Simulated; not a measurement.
System: HfSeS, space group P3m1, 3 atoms in the cell, relaxed with r2SCAN+rVV10; a = 3.690 Å, c = 6.049 Å (hexagonal axes). Starting point: PBE, built-in PAW set, no spin polarisation, no spin-orbit coupling, 6×6×2 k mesh, 420 eV cutoff, fixed occupations. Many-body step: G0W0 with empty bands 212, screening cutoff 120 eV and frequency treatment contour deformation.

In PBE the smallest gap over these k points is 0.69 eV, with direct gaps of 1.59 eV at Γ, 1.70 eV at A and 1.78 eV at L.

**What does G0W0 give?**

Over the k points that were corrected, the smallest gap goes from 0.69 eV in PBE (Γ to L) to 1.46 eV in G0W0 (Γ to L), a change of +0.77 eV (+111 %). Counted from the valence top, the lowest empty level moves by +0.89 eV at Γ, +0.87 eV at A and +0.77 eV at L; over the 11 points that were corrected the shifts run from +0.77 to +0.89 eV: a spread of 0.12 eV on a mean of 0.82 eV, so one scissor shift describes this level well. The top filled level also moves against the valence top, by −0.11 eV at K. The quasiparticle weight (renormalisation factor) lies between 0.71 and 0.75 for the top filled and first empty levels.

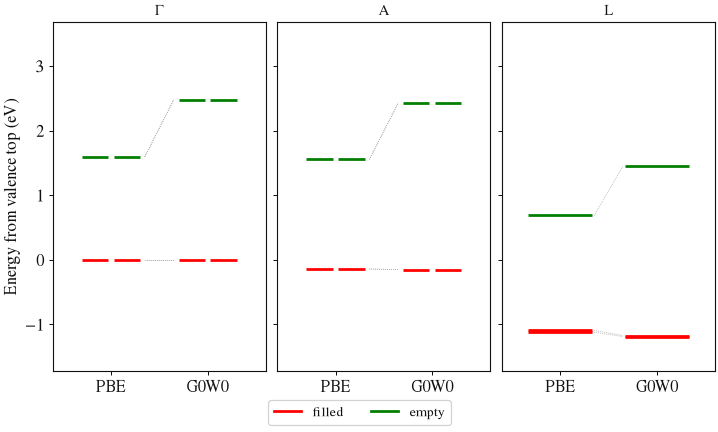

Levels at Γ, A and L in PBE and in G0W0, each set counted from its own valence top.

```csv
k point,PBE direct gap (eV),G0W0 direct gap (eV)
Γ,1.59,2.48
A,1.70,2.58
L,1.78,2.63
```

The k mesh is coarse (spacing up to 0.52 Å⁻¹), so the values aren't converged. Spin-orbit coupling is left out, which matters for Hf and Se. The cell comes from a database of computed structures, and whether it is the stable form of this composition wasn't checked. Bands, cutoffs and mesh are finite, so these values aren't at the basis limit.

Cost: the run behind this (3 atoms in its input) took 6.5 min of wall time on 2 threads of Arm Neoverse N1, with a peak memory of 0.66 GiB. The command was `dft run input.yaml --threads 2 --pin off --max-ram 2211MiB --backend cpu --events-out ev --progress --plain --runs-dir out`. The host was shared, so the time is rough. The program was a development build.
